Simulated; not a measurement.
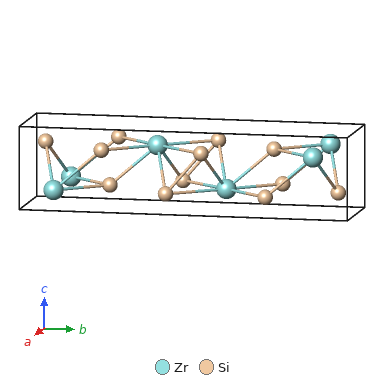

System: ZrSi₂, space group Cmcm (No. 63). The picture shows the cell.

Starting cell:
```
CELL_PARAMETERS angstrom
3.67426 0.00000 0.00000
0.00000 14.56589 0.00000
0.00000 0.00000 3.65677
ATOMIC_POSITIONS crystal
Zr 0.00000 0.10472 0.25000
Zr 0.50000 0.39528 0.75000
Zr 0.50000 0.60472 0.25000
Zr 0.00000 0.89528 0.75000
Si 0.00000 0.44604 0.25000
Si 0.50000 0.05396 0.75000
Si 0.50000 0.24977 0.25000
Si 0.00000 0.25023 0.75000
Si 0.50000 0.94604 0.25000
Si 0.00000 0.55396 0.75000
Si 0.00000 0.74977 0.25000
Si 0.50000 0.75023 0.75000
```

One of the inputs:
```
crystal:
  lattice:
    - [3.6742585516, 0.0, 0.0]
    - [0.0, 14.5658900315, 0.0]
    - [0.0, 0.0, 3.656765576]
  atoms:
    - { symbol: Zr, position: [0.0, 0.1047173979, 0.25] }
    - { symbol: Zr, position: [0.5, 0.3952826021, 0.75] }
    - { symbol: Zr, position: [0.5, 0.6047173979, 0.25] }
    - { symbol: Zr, position: [0.0, 0.8952826021, 0.75] }
    - { symbol: Si, position: [0.0, 0.4460414966, 0.25] }
    - { symbol: Si, position: [0.5, 0.0539585034, 0.75] }
    - { symbol: Si, position: [0.5, 0.2497682101, 0.25] }
    - { symbol: Si, position: [0.0, 0.2502317899, 0.75] }
    - { symbol: Si, position: [0.5, 0.9460414966, 0.25] }
    - { symbol: Si, position: [0.0, 0.5539585034, 0.75] }
    - { symbol: Si, position: [0.0, 0.7497682101, 0.25] }
    - { symbol: Si, position: [0.5, 0.7502317899, 0.75] }
basis:
  ecutwfc: 420
kpoints:
  mp_grid: { grid: [10, 4, 10] }
hamiltonian:
  xc: pbesol
scf:
  occupations: { method: gaussian, width: 0.1 }
output:
  forces: true
  stress: true
  eigenvalues: true
```

Run as:
```bash
dft run input.yaml --threads 1 --pin off --max-ram 2560MiB --backend cpu --events-out ev --progress --plain --runs-dir out
```

Computed with an electronic-structure code: energy, stress and cell of a relaxed crystal along a series of strains, atoms and what the cell freedom names relaxed within the symmetry; plane waves with PAW datasets, Γ-centred k mesh; energies extrapolated to zero smearing. Level: PBEsol, no spin polarisation.

wave cutoff 420 eV; k mesh 10×4×10; occupations Gaussian; smearing width 0.1 eV; strain kind biaxial in the ab plane; cell freedom length and tilt of c free.

Predict the energy change, volume change and c/a against strain. The strain takes the values −6, −4, −2, 0, 2, 4 %.

The energy rises on both sides of the starting structure, which is therefore the lowest of these points. The energy change is 104 meV/atom at strain −6 % and 38 meV/atom at 4 %; the lowest computed point is at strain 0 % (0 meV/atom). The volume change rises from −7.91 % at strain −6 % to 5.75 % at 4 %. The c/a falls from 1.1034 at strain −6 % to 0.9357 at 4 %.

```json
{"strain (%)": "-6", "energy change (meV/atom)": "104", "volume change (%)": "-7.91", "c/a": "1.1034"}
{"strain (%)": "-4", "energy change (meV/atom)": "45", "volume change (%)": "-5.48", "c/a": "1.0633"}
{"strain (%)": "-2", "energy change (meV/atom)": "11", "volume change (%)": "-2.79", "c/a": "1.0280"}
{"strain (%)": "0", "energy change (meV/atom)": "0", "volume change (%)": "0.00", "c/a": "0.9952"}
{"strain (%)": "2", "energy change (meV/atom)": "10", "volume change (%)": "2.86", "c/a": "0.9647"}
{"strain (%)": "4", "energy change (meV/atom)": "38", "volume change (%)": "5.75", "c/a": "0.9357"}
```

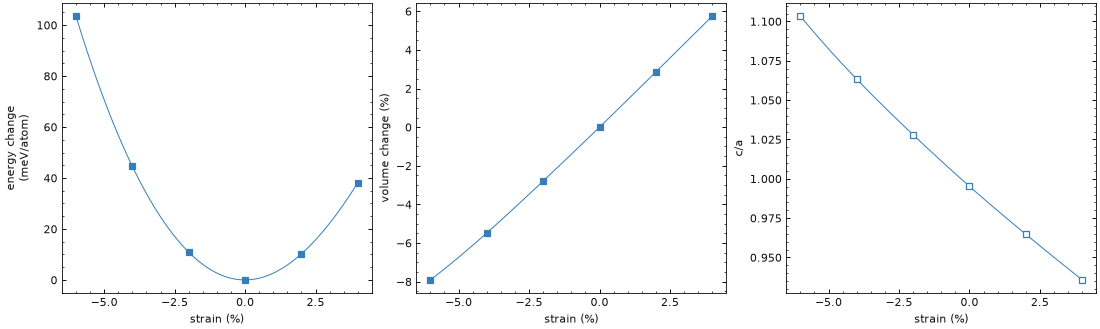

Wall-clock times with 12 atoms in the input: PBEsol single point, 74 s on one thread of Arm Neoverse V2; PBEsol cell relaxation (5 runs), 3.8 to 4.6 min each on one thread of Intel Xeon 6975P-C (Granite Rapids). This isn't a like-for-like benchmark. The hosts were shared with other jobs. The program was a development build.
